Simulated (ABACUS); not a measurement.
## A series of single points on KTaO$_{3}$

System: KTaO$_{3}$ (5 atoms in the cell).
Method: Kohn-Sham DFT of a periodic cell, PBE, PseudoDojo NC SR 0.4.1 PBE standard, no spin polarisation (ABACUS 3.10.1).

The 7 runs differ only in the geometry, by an even scaling of the cell at fixed fractional positions. The structure derives from an entry of the Crystallography Open Database.

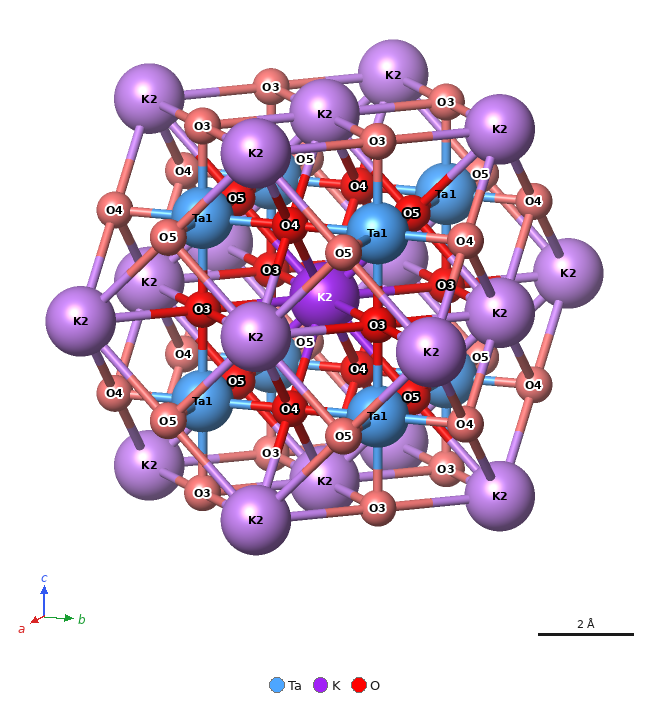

Figure 1. The structure of run 4 (ball-and-stick view of the cell of the calculation, seen slightly off an axis; neighbours outside the cell are drawn fainter; atoms are numbered from 1 in the order of the input).

### The input of run 4
```
INPUT_PARAMETERS
suffix              KTaO3
calculation         scf
basis_type          pw
pseudo_dir          ./
symmetry            1
dft_functional      pbe
ecutwfc             84
pseudo_rcut         10
nspin               1
nbands              24
ks_solver           dav
smearing_method     fd
smearing_sigma      0.00367493
scf_thr             1e-08
scf_nmax            100
mixing_type         broyden
mixing_beta         0.7
cal_force           1
cal_stress          1
kpar                4
```

### File STRU of run 4
```
ATOMIC_SPECIES
Ta 180.9479 Ta.upf
K 39.0983 K.upf
O 15.9990 O.upf

LATTICE_CONSTANT
1.8897261246

LATTICE_VECTORS
3.9883000000 0.0000000000 0.0000000000
0.0000000000 3.9883000000 0.0000000000
0.0000000000 0.0000000000 3.9883000000

ATOMIC_POSITIONS
Direct

Ta
0.0
1
0.0000000000 0.0000000000 0.0000000000 1 1 1

K
0.0
1
0.5000000000 0.5000000000 0.5000000000 1 1 1

O
0.0
3
0.0000000000 0.0000000000 0.5000000000 1 1 1
0.0000000000 0.5000000000 0.0000000000 1 1 1
0.5000000000 0.0000000000 0.0000000000 1 1 1
```

### File KPT of run 4
```
K_POINTS
0
Gamma
7 7 7 0 0 0
```

Command:
```bash
OMP_NUM_THREADS=1 mpirun -np 4 abacus > log
```

Run 6 differs from it as follows:
```diff
-3.9883000000 0.0000000000 0.0000000000
-0.0000000000 3.9883000000 0.0000000000
-0.0000000000 0.0000000000 3.9883000000
+4.0407836503 0.0000000000 0.0000000000
+0.0000000000 4.0407836503 0.0000000000
+0.0000000000 0.0000000000 4.0407836503
```

### Results, with one run withheld

| run | volume per atom (Å³) | free energy per atom, from the lowest run given (meV) | pressure (GPa) | gap on the mesh (eV) |
| --- | --- | --- | --- | --- |
| 1 | 11.927 | 57.42 | 18.98 | 2.44 |
| 2 | 12.180 | 31.67 | 13.56 | 2.39 |
| 3 | 12.434 | 14.05 | 8.70 | 2.35 |
| 4 | 12.688 | 3.74 | 4.33 | 2.30 |
| 5 | 12.942 | 0.00 | 0.40 | 2.25 |
| 6 | 13.196 | ? | ? | ? |
| 7 | 13.449 | 9.61 | −6.30 | 2.15 |

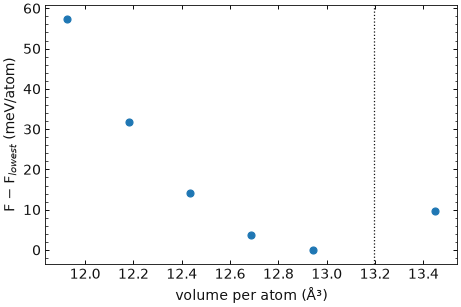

Figure 2. Free energy per atom of the runs given; the dotted line marks run 6.

Estimate the energy of run 6 from the others.

A cubic polynomial in V^(−2/3) (the Birch–Murnaghan form), fitted to the 6 runs given, misses them by at most 0.02 meV per atom. With x = V^(−2/3) − 0.18481 Å⁻², it reads F = 7.0137 + 3850.6 x + 5.2937e+05 x² + 8.2046e+05 x³ (meV per atom). At run 6 it gives 2.18 meV per atom, and the run itself gives 2.16. The slope of the fit gives a pressure −dF/dV of −3.10 GPa there, and the run prints −3.13 GPa. The fit has its minimum at 12.971 Å³ per atom, where V d²F/dV² gives 187 GPa: the bulk modulus at this level, since symmetry fixes the shape and the positions. The gap on the mesh goes, without turning, from 2.44 eV in run 1 to 2.15 eV in run 7; run 6 has 2.20 eV. These are gaps of this functional on this mesh, which can miss the band edges; they aren't the measured gap.

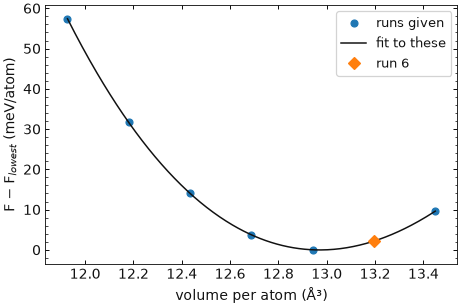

Figure 3. The fit and the withheld run.

### Some lines of the output (run 6)
```
[...]
 E_Fermi        0.8361610686         11.3765549791
 E_Fermi        0.7806849734         10.6217639817
 E_Fermi        0.6813246800         9.2698978364
 E_Fermi        0.6782704034         9.2283422706
 E_Fermi        0.6822969373         9.2831260757
 E_Fermi        0.6885204095         9.3678007587
 E_Fermi        0.6887524050         9.3709572197
 E_Fermi        0.6887575726         9.3710275278
 E_KS(sigma->0) -290.0460257303      -3946.2786321869
 E_Fermi        0.6887502755         9.3709282461
 final etot is -3946.2786322 eV
 EFERMI = 9.3709282461 eV
 TOTAL-PRESSURE: -31.286462 KBAR
 !FINAL_ETOT_IS -3946.2786321869853055 eV
```

Notes: Spin–orbit coupling is left out, which matters for Ta.

Time and hardware: 7 timed runs behind this (PBE equation of state; inputs of 5 atoms) took 15 to 17 s of wall time each (median 15 s), on 4 MPI ranks of Intel Xeon Platinum 8175M (Skylake/Cascade Lake). The hosts were shared with other jobs.
